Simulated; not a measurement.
**HfS: a line through a two-coordinate scan**

One line of a two-coordinate grid on HfS (P-6m2, No. 187; 2 atoms in the cell): lattice constant c is varied, at lattice constant a (and b) = 3.240 Å.

Program: an electronic-structure code. Level of theory: DFT PBE, scalar-relativistic, plane waves, PAW. These are calculated values, not measurements.

18 further runs of the same task are left out: 1 that didn't finish, 17 set aside as unsound or not needed.

## (1) The system as given

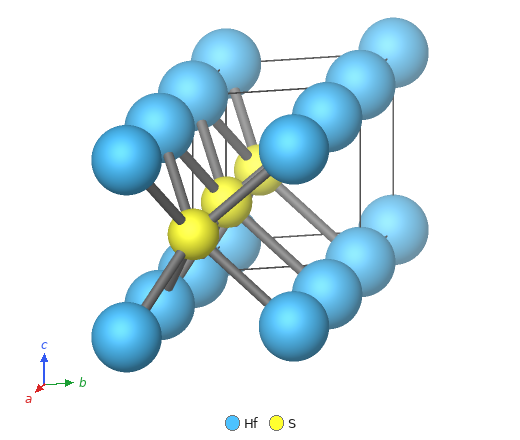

The starting structure, seen slightly off an axis (hafnium blue, sulfur yellow). 3×1×1 cells are drawn. Atoms on the faces are drawn again on the opposite ones.

As a file:

```cif
data_structure
_symmetry_space_group_name_H-M 'P-6m2'
_symmetry_Int_Tables_number 187
_cell_length_a 3.3981
_cell_length_b 3.3981
_cell_length_c 3.4519
_cell_angle_alpha 90.000
_cell_angle_beta 90.000
_cell_angle_gamma 120.000
_cell_volume 34.52
loop_
_atom_site_label
_atom_site_type_symbol
_atom_site_symmetry_multiplicity
_atom_site_Wyckoff_symbol
_atom_site_fract_x
_atom_site_fract_y
_atom_site_fract_z
_atom_site_occupancy
Hf1 Hf 1 a 0.00000 0.00000 0.00000 1
S1 S 1 f 0.66667 0.33333 0.50000 1
```

It goes back to an entry of the Materials Project, which need not be the stable form.

It is the result of an earlier relaxation at this level (volume 17.26 Å³/atom; gap on the mesh: none (metal)).

## (2) The scan

The energy is mapped over the lattice constants a and c of the conventional cell.

The axes are (1) lattice constant a (and b): 7 values from 3.160 to 3.636 Å; (2) lattice constant c: 7 values from 3.038 to 3.866 Å.

Nothing else is relaxed (symmetry fixes all fractional coordinates). Energies count from the relaxed crystal. Points are written as (first, second).

## (3) Grid point (3.240 Å, 3.038 Å)

input.yaml

```yaml
crystal:
  lattice:
    - [3.2395, 0.0, 0.0]
    - [-1.61975, 2.8054892956, 0.0]
    - [0.0, 0.0, 3.0376]
  atoms:
    - { symbol: Hf, position: [0.0, 0.0, 0.0] }
    - { symbol: S, position: [0.6666666667, 0.3333333333, 0.5] }
basis:
  ecutwfc: 420
kpoints:
  mp_grid: { grid: [15, 15, 14] }
hamiltonian:
  xc: pbe
scf:
  occupations: { method: gaussian, width: 0.15 }
output:
  forces: true
  stress: true
  eigenvalues: true
```

The run is started by

```bash
dft run input.yaml --threads 1 --pin off --max-ram 2048MiB --backend cpu --events-out ev --progress --plain --runs-dir out
```

The program printed (excerpt; [...] marks lines left out):

```text
Warning: RAYON_NUM_THREADS=1 ignored (pool sized by the plan → 1); use --threads N
[...]
Pseudopotentials: kind: paw
Pseudopotential: Hf, paw, valence charge 26, recommended cutoff 420 eV (normal), Hf.paw
Pseudopotential: S, paw, valence charge 6, recommended cutoff 420 eV (normal), S.paw
Functional definition: PBE
[...]
Crystal: 2 atoms, lattice volume = 27.607 Å³
Basis set: ecut = 420 eV, 551 PW (Γ), exchange–correlation on 48×48×48 points (8 copies of the dense FFT grid, shifted against one another)
Bands: 20, of which v1, the nominal top of the filled ones, is band 16 counted from 1 (15 counted from 0)
Symmetry: 12 space group operations
Space group: P-6m2 (ITA 187), of the structure as read, at distance tolerance 3.0e-5 Å
k-points: 216 of 3150 (time reversal used)
[...]
SCF iter   1: F=—  HF=-16625.282438 eV  |F-HF|=—  |Δ(HF+E_count)|=         —  Δρ=7.49e-3  dr2=1.58e-2  ethr=1.77e-3  ⟨swp⟩=5.1  Hψ=19810  notcnv=0
[...]
SCF iter   7: F=-16625.277534 eV  HF=-16625.277534 eV  |F-HF|=1.71e-9  |Δ(HF+E_count)|=   1.30e-7  Δρ=4.11e-6  dr2=1.56e-9  ethr=3.13e-10  ⟨swp⟩=3.3  Hψ=19970  notcnv=0
[...]
SCF converged after 7 iterations
Free energy (F): -16625.277534 eV
[...]
E sigma→0 (E₀):  -16625.275990 eV
Entropy (-TS):   -0.003088 eV (-1.544 meV/atom)
Fermi energy:    22.938730 eV
[...]
--- Forces (eV/Å), atoms counted from 1 ---
  atom   1  Hf    -0.00000000     0.00000000     0.00000000
  atom   2  S      0.00000000     0.00000000     0.00000000
[...]
--- Stress (GPa, compression-positive) ---
       47.841886      -0.000000       0.000000
       -0.000000      47.841886       0.000000
        0.000000       0.000000      77.413400
  P = ⅓ Tr σ = 57.6991 GPa (576.991 kbar)
--- Band table (eV; the first three rows and the last of 216) ---
  k-point 0: bands = ["-38.6755", "-7.3939", "-7.3005", "-7.3005", "5.6437", "11.3952", "11.3952", "11.4099", "11.4099", "11.4174", "11.4311", "11.5074", "18.2064", "18.2064", "19.3829", "20.3611", "25.8887", "26.5881", "26.5881", "27.2683"]
[...]
```

It took 5.7 s on 1 thread of Intel Xeon 6975P-C (Granite Rapids), shared host; peak memory 0.46 GiB.

On the map this point reads 568 meV/atom.

## (4) Grid point (3.240 Å, 3.176 Å)

input.yaml: that of step 3 with these lines changed.

```diff
@@ -4,3 +4,3 @@
     - [-1.61975, 2.8054892956, 0.0]
-    - [0.0, 0.0, 3.0376]
+    - [0.0, 0.0, 3.1757]
   atoms:
```

The run is started by

```bash
dft run input.yaml --threads 1 --pin off --max-ram 2048MiB --backend cpu --events-out ev --progress --plain --runs-dir out
```

The program printed (excerpt; [...] marks lines left out):

```text
[...]
SCF converged after 7 iterations
Free energy (F): -16625.773826 eV
[...]
E sigma→0 (E₀):  -16625.772986 eV
Entropy (-TS):   -0.001680 eV (-0.840 meV/atom)
Fermi energy:    22.029302 eV
[...]
--- Forces (eV/Å), atoms counted from 1 ---
  atom   1  Hf     0.00000000     0.00000000     0.00000000
  atom   2  S     -0.00000000     0.00000000     0.00000000
[...]
--- Stress (GPa, compression-positive) ---
       36.040396       0.000000      -0.000000
        0.000000      36.040396       0.000000
       -0.000000       0.000000      50.356118
  P = ⅓ Tr σ = 40.8123 GPa (408.123 kbar)
--- Band table (eV; the first three rows and the last of 216) ---
  k-point 0: bands = ["-39.8540", "-8.6556", "-8.4138", "-8.4138", "4.8761", "10.2056", "10.2056", "10.2090", "10.2129", "10.2129", "10.2395", "10.3135", "17.6149", "17.6149", "18.4859", "18.8100", "24.8106", "25.3016", "25.3016", "25.9227"]
[...]
```

Run time: 5.7 s. Hardware: 1 thread of Intel Xeon 6975P-C (Granite Rapids), shared host; peak memory 0.48 GiB.

Energy on the map's scale: 320 meV/atom.

## (5) Point (3.240 Å, 3.314 Å)

input.yaml: that of step 4 with these lines changed.

```diff
@@ -4,3 +4,3 @@
     - [-1.61975, 2.8054892956, 0.0]
-    - [0.0, 0.0, 3.1757]
+    - [0.0, 0.0, 3.3138]
   atoms:
```

The run is started by

```bash
dft run input.yaml --threads 1 --pin off --max-ram 2048MiB --backend cpu --events-out ev --progress --plain --runs-dir out
```

The program printed (excerpt; [...] marks lines left out):

```text
[...]
SCF converged after 7 iterations
Free energy (F): -16626.081924 eV
[...]
E sigma→0 (E₀):  -16626.081195 eV
Entropy (-TS):   -0.001456 eV (-0.728 meV/atom)
Fermi energy:    21.177509 eV
[...]
--- Forces (eV/Å), atoms counted from 1 ---
  atom   1  Hf    -0.00000000     0.00000000     0.00000000
  atom   2  S      0.00000000     0.00000000     0.00000000
[...]
--- Stress (GPa, compression-positive) ---
       26.462099       0.000000      -0.000000
       -0.000000      26.462099      -0.000000
       -0.000000      -0.000000      29.232695
  P = ⅓ Tr σ = 27.3856 GPa (273.856 kbar)
--- Band table (eV; the first three rows and the last of 216) ---
  k-point 0: bands = ["-40.9638", "-9.8075", "-9.4700", "-9.4700", "4.1827", "9.0797", "9.0882", "9.0882", "9.0911", "9.0911", "9.1196", "9.1916", "17.0773", "17.0773", "17.4432", "17.6097", "23.7961", "24.1668", "24.1668", "24.6683"]
[...]
```

Wall time 6.1 s (1 thread of Intel Xeon 6975P-C (Granite Rapids), shared host); peak memory 0.48 GiB.

On the map this point reads 166 meV/atom.

## (6) Grid point (3.240 Å, 3.452 Å)

input.yaml: that of step 5 with these lines changed.

```diff
@@ -4,3 +4,3 @@
     - [-1.61975, 2.8054892956, 0.0]
-    - [0.0, 0.0, 3.3138]
+    - [0.0, 0.0, 3.4518624519]
   atoms:
```

The run is started by

```bash
dft run input.yaml --threads 1 --pin off --max-ram 2048MiB --backend cpu --events-out ev --progress --plain --runs-dir out
```

The program printed (excerpt; [...] marks lines left out):

```text
Warning: RAYON_NUM_THREADS=1 ignored (pool sized by the plan → 1); use --threads N
[...]
[... 4 set-up lines as earlier in the session ...]
[...]
Crystal: 2 atoms, lattice volume = 31.372 Å³
Basis set: ecut = 420 eV, 635 PW (Γ), exchange–correlation on 48×48×48 points (8 copies of the dense FFT grid, shifted against one another)
Bands: 20, of which v1, the nominal top of the filled ones, is band 16 counted from 1 (15 counted from 0)
[... 1 set-up line as earlier in the session ...]
Space group: P-6m2 (ITA 187), of the structure as read, at distance tolerance 3.2e-5 Å
k-points: 216 of 3150 (time reversal used)
[...]
SCF iter   1: F=—  HF=-16626.247342 eV  |F-HF|=—  |Δ(HF+E_count)|=         —  Δρ=5.93e-3  dr2=1.19e-2  ethr=1.77e-3  ⟨swp⟩=5.0  Hψ=18764  notcnv=0
[...]
SCF iter   7: F=-16626.243350 eV  HF=-16626.243350 eV  |F-HF|=2.91e-8  |Δ(HF+E_count)|=   5.34e-9  Δρ=6.09e-6  dr2=1.30e-8  ethr=3.13e-10  ⟨swp⟩=4.5  Hψ=16243  notcnv=0
[...]
SCF converged after 7 iterations
Free energy (F): -16626.243350 eV
[...]
E sigma→0 (E₀):  -16626.242764 eV
Entropy (-TS):   -0.001172 eV (-0.586 meV/atom)
Fermi energy:    20.313308 eV
[...]
--- Forces (eV/Å), atoms counted from 1 ---
  atom   1  Hf     0.00000000     0.00000000     0.00000000
  atom   2  S      0.00000000     0.00000000     0.00000000
[...]
--- Stress (GPa, compression-positive) ---
       18.912630       0.000000       0.000000
        0.000000      18.912630       0.000000
        0.000000       0.000000      12.595367
  P = ⅓ Tr σ = 16.8069 GPa (168.069 kbar)
--- Band table (eV; the first three rows and the last of 216) ---
  k-point 0: bands = ["-42.0132", "-10.8717", "-10.4752", "-10.4752", "3.5562", "8.0176", "8.0335", "8.0335", "8.0339", "8.0339", "8.0619", "8.1323", "16.2300", "16.5864", "16.5864", "16.7403", "22.8574", "23.1536", "23.1536", "23.4913"]
[...]
```

Run time: 5.8 s. Hardware: 1 thread of Intel Xeon 6975P-C (Granite Rapids), shared host; peak memory 0.48 GiB.

On the map this point reads 86 meV/atom.

## (7) Variant: xc lda, occupations.method cold, occupations.width 0.01, dr2_threshold 1.0e-08, ecutwfc left out

input.yaml

```yaml
crystal:
  lattice:
    - [3.2395, 0.0, 0.0]
    - [-1.61975, 2.8054892956, 0.0]
    - [0.0, 0.0, 3.4518624519]
  atoms:
    - { symbol: Hf, position: [0.0, 0.0, 0.0] }
    - { symbol: S, position: [0.6666666667, 0.3333333333, 0.5] }
kpoints:
  mp_grid: { grid: [15, 15, 14] }
hamiltonian:
  xc: lda
scf:
  occupations: { method: cold, width: 0.01 }
  convergence: { dr2_threshold: 1.0e-08 }
output:
  forces: true
  eigenvalues: true
  stress: true
```

The run is started by

```bash
dft run input.yaml --threads 1 --pin off --max-ram 2048MiB --backend cpu --events-out ev --progress --plain --runs-dir out
```

The program printed (excerpt; [...] marks lines left out):

```text
Warning: output.stress: scf.convergence.dr2_threshold = 1e-8 eV is looser than the 2e-10 eV advised for a printed stress (1e-10 eV for each atom of the cell: 2). What an SCF threshold leaves in a stress goes as its square root, and in the free energy as the threshold itself, and one [...]
Warning: RAYON_NUM_THREADS=1 ignored (pool sized by the plan → 1); use --threads N
[...]
[... 3 set-up lines as earlier in the session ...]
Functional definition: SPW92
[...]
Crystal: 2 atoms, lattice volume = 31.372 Å³
Basis set: ecut = 420 eV, 635 PW (Γ)
Bands: 20, of which v1, the nominal top of the filled ones, is band 16 counted from 1 (15 counted from 0)
[... 2 set-up lines as earlier in the session ...]
k-points: 216 of 3150 (time reversal used)
[...]
SCF converged after 7 iterations
Stability not checked: this state was not tested for a lower state beside it, because cold or Methfessel-Paxton smearing, or corrected tetrahedra, fill the levels in a way that the test cannot read (fill_not_monotonic; see scf.lower_state_search)
Free energy (F): -16349.764712 eV
[...]
E sigma→0 (E₀):  -16349.764712 eV
Entropy (-TS):   -0.000001 eV (-0.000 meV/atom)
Fermi energy:    19.949406 eV
[...]
--- Forces (eV/Å), atoms counted from 1 ---
  atom   1  Hf     0.00000000     0.00000000     0.00000000
  atom   2  S      0.00000000     0.00000000     0.00000000
[...]
--- Stress (GPa, compression-positive) ---
        8.655242       0.000000       0.000000
        0.000000       8.655242       0.000000
        0.000000       0.000000       0.608259
  P = ⅓ Tr σ = 5.9729 GPa (59.729 kbar)
--- Band table (eV; the first three rows and the last of 216) ---
  k-point 0: bands = ["-42.3193", "-11.1813", "-10.7799", "-10.7799", "3.3376", "7.6611", "7.6749", "7.6749", "7.6758", "7.6758", "7.7038", "7.7737", "15.9882", "16.3062", "16.3062", "16.4021", "22.4936", "22.7282", "22.7282", "23.1378"]
[...]
```

Wall time 5.4 s (1 thread of Intel Xeon 6975P-C (Granite Rapids), shared host); peak memory 0.48 GiB.

```csv
run,ending,energy change,pressure (GPa),gap (eV),force (eV/Å),cycles,time
step 6,converged,-,16.8,0.00,0.00,7,5.8 s
variant,converged,not comparable,6.0,0.00,0.00,7,5.4 s
```

After a change of functional the difference of the totals has no physical meaning; the pressure goes from 16.8 to 6.0 GPa. The smearing changed too.

## (8) Point (3.240 Å, 3.590 Å)

input.yaml: that of step 6 with these lines changed.

```diff
@@ -4,3 +4,3 @@
     - [-1.61975, 2.8054892956, 0.0]
-    - [0.0, 0.0, 3.4518624519]
+    - [0.0, 0.0, 3.5899]
   atoms:
```

The run is started by

```bash
dft run input.yaml --threads 1 --pin off --max-ram 2048MiB --backend cpu --events-out ev --progress --plain --runs-dir out
```

The program printed (excerpt; [...] marks lines left out):

```text
[...]
SCF converged after 7 iterations
Free energy (F): -16626.287572 eV
[...]
E sigma→0 (E₀):  -16626.286920 eV
Entropy (-TS):   -0.001304 eV (-0.652 meV/atom)
Fermi energy:    19.455715 eV
[...]
--- Forces (eV/Å), atoms counted from 1 ---
  atom   1  Hf     0.00000000     0.00000000     0.00000000
  atom   2  S      0.00000000    -0.00000000     0.00000000
[...]
--- Stress (GPa, compression-positive) ---
       13.214405       0.000000      -0.000000
        0.000000      13.214405      -0.000000
       -0.000000      -0.000000      -0.817764
  P = ⅓ Tr σ = 8.5370 GPa (85.370 kbar)
--- Band table (eV; the first three rows and the last of 216) ---
  k-point 0: bands = ["-43.0074", "-11.8646", "-11.4324", "-11.4324", "2.9892", "7.0145", "7.0341", "7.0341", "7.0350", "7.0350", "7.0610", "7.1300", "15.1461", "15.8722", "16.1361", "16.1361", "21.9946", "22.2382", "22.2382", "22.3840"]
[...]
```

Wall time 6.3 s (1 thread of Intel Xeon 6975P-C (Granite Rapids), shared host); peak memory 0.49 GiB.

On the map this point reads 63 meV/atom.

## (9) Point (3.240 Å, 3.728 Å)

input.yaml: that of step 8 with these lines changed.

```diff
@@ -4,3 +4,3 @@
     - [-1.61975, 2.8054892956, 0.0]
-    - [0.0, 0.0, 3.5899]
+    - [0.0, 0.0, 3.728]
   atoms:
```

The run is started by

```bash
dft run input.yaml --threads 1 --pin off --max-ram 2048MiB --backend cpu --events-out ev --progress --plain --runs-dir out
```

The program printed (excerpt; [...] marks lines left out):

```text
[...]
SCF converged after 7 iterations
Free energy (F): -16626.237464 eV
[...]
E sigma→0 (E₀):  -16626.236768 eV
Entropy (-TS):   -0.001391 eV (-0.696 meV/atom)
Fermi energy:    18.602985 eV
[...]
--- Forces (eV/Å), atoms counted from 1 ---
  atom   1  Hf    -0.00000000     0.00000000     0.00000000
  atom   2  S     -0.00000000     0.00000000     0.00000000
[...]
--- Stress (GPa, compression-positive) ---
        9.002032       0.000000      -0.000000
        0.000000       9.002032       0.000000
       -0.000000       0.000000     -11.573720
  P = ⅓ Tr σ = 2.1434 GPa (21.434 kbar)
--- Band table (eV; the first three rows and the last of 216) ---
  k-point 0: bands = ["-43.9524", "-12.7974", "-12.3468", "-12.3468", "2.4759", "6.0636", "6.0847", "6.0847", "6.0866", "6.0866", "6.1100", "6.1778", "14.1725", "15.0051", "15.7206", "15.7206", "21.1971", "21.3405", "21.3405", "21.4012"]
[...]
```

Wall time 5.8 s (1 thread of Intel Xeon 6975P-C (Granite Rapids), shared host); peak memory 0.49 GiB.

Energy on the map's scale: 89 meV/atom.

## (10) Grid point (3.240 Å, 3.866 Å)

input.yaml: that of step 9 with these lines changed.

```diff
@@ -4,3 +4,3 @@
     - [-1.61975, 2.8054892956, 0.0]
-    - [0.0, 0.0, 3.728]
+    - [0.0, 0.0, 3.8661]
   atoms:
```

The run is started by

```bash
dft run input.yaml --threads 1 --pin off --max-ram 2048MiB --backend cpu --events-out ev --progress --plain --runs-dir out
```

The program printed (excerpt; [...] marks lines left out):

```text
Warning: RAYON_NUM_THREADS=1 ignored (pool sized by the plan → 1); use --threads N
[...]
[... 4 set-up lines as earlier in the session ...]
[...]
Crystal: 2 atoms, lattice volume = 35.137 Å³
Basis set: ecut = 420 eV, 721 PW (Γ), exchange–correlation on 48×48×54 points (8 copies of the dense FFT grid, shifted against one another)
Bands: 20, of which v1, the nominal top of the filled ones, is band 16 counted from 1 (15 counted from 0)
[... 1 set-up line as earlier in the session ...]
Space group: P-6m2 (ITA 187), of the structure as read, at distance tolerance 3.3e-5 Å
k-points: 216 of 3150 (time reversal used)
[...]
SCF iter   1: F=—  HF=-16626.114132 eV  |F-HF|=—  |Δ(HF+E_count)|=         —  Δρ=5.65e-3  dr2=1.02e-2  ethr=1.77e-3  ⟨swp⟩=5.0  Hψ=18462  notcnv=0
[...]
SCF iter   7: F=-16626.111598 eV  HF=-16626.111598 eV  |F-HF|=2.86e-9  |Δ(HF+E_count)|=   8.08e-9  Δρ=2.99e-6  dr2=2.57e-9  ethr=1.55e-10  ⟨swp⟩=4.5  Hψ=15745  notcnv=0
[...]
SCF converged after 7 iterations
Free energy (F): -16626.111598 eV
[...]
E sigma→0 (E₀):  -16626.110904 eV
Entropy (-TS):   -0.001388 eV (-0.694 meV/atom)
Fermi energy:    17.749213 eV
[...]
--- Forces (eV/Å), atoms counted from 1 ---
  atom   1  Hf    -0.00000000     0.00000000     0.00000000
  atom   2  S      0.00000000     0.00000000     0.00000000
[...]
--- Stress (GPa, compression-positive) ---
        5.983449       0.000000       0.000000
        0.000000       5.983449       0.000000
        0.000000       0.000000     -20.233145
  P = ⅓ Tr σ = -2.7554 GPa (-27.554 kbar)
--- Band table (eV; the first three rows and the last of 216) ---
  k-point 0: bands = ["-44.8507", "-13.6775", "-13.2200", "-13.2200", "2.0099", "5.1612", "5.1825", "5.1825", "5.1854", "5.1854", "5.2062", "5.2729", "13.2944", "14.1439", "15.3350", "15.3350", "20.3580", "20.3580", "20.4485", "20.6284"]
[...]
```

Wall time 6.7 s (1 thread of Intel Xeon 6975P-C (Granite Rapids), shared host); peak memory 0.5 GiB.

On the map this point reads 151 meV/atom.

## (11) What came out

```
lattice constant c (Å)  step  energy (meV/atom)  slope (meV/atom per Å)  pressure (GPa)
                 3.038     3                568                   −2196              58
                 3.176     4                320                   −1428              41
                 3.314     5                166                    −829              27
                 3.452     6                 86                    −357              17
                 3.590     8                 63                      23               9
                 3.728     9                 89                     328               2
                 3.866    10                151                     574              −3
```

Energies count from the relaxed crystal. Slopes come from the forces (and the stress, where the cell changes), not from differences of energies.

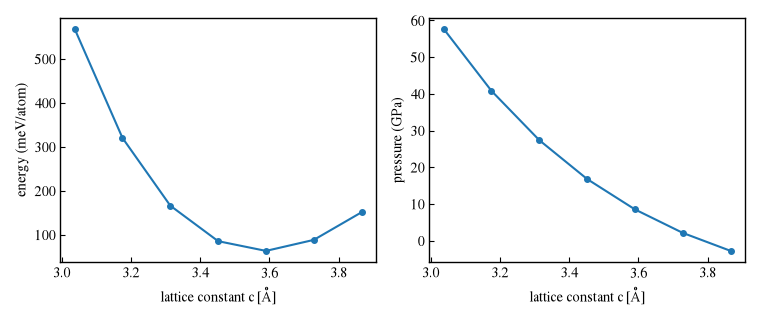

Energy and pressure along the line.

```csv
run,outcome
"step 7, run with xc lda, occupations.method cold, occupations.width 0.01, dr2_threshold 1.0e-08, ecutwfc left out (against step 6)",converged; the pressure goes from 16.8 to 6.0 GPa
```

**Reading.** The lowest point of the line is at 3.590 Å, 63 meV/atom from the zero. A fit to energies and slopes at the lowest point and its two neighbours puts the minimum at 3.5803 Å, with a curvature of about 2500 meV/atom per Å². The highest point computed, at 3.038 Å, lies 505 meV/atom above the lowest. This is one cut through a surface in two coordinates; the map's lowest point lies off it. The runs treat Hf without spin-orbit coupling.
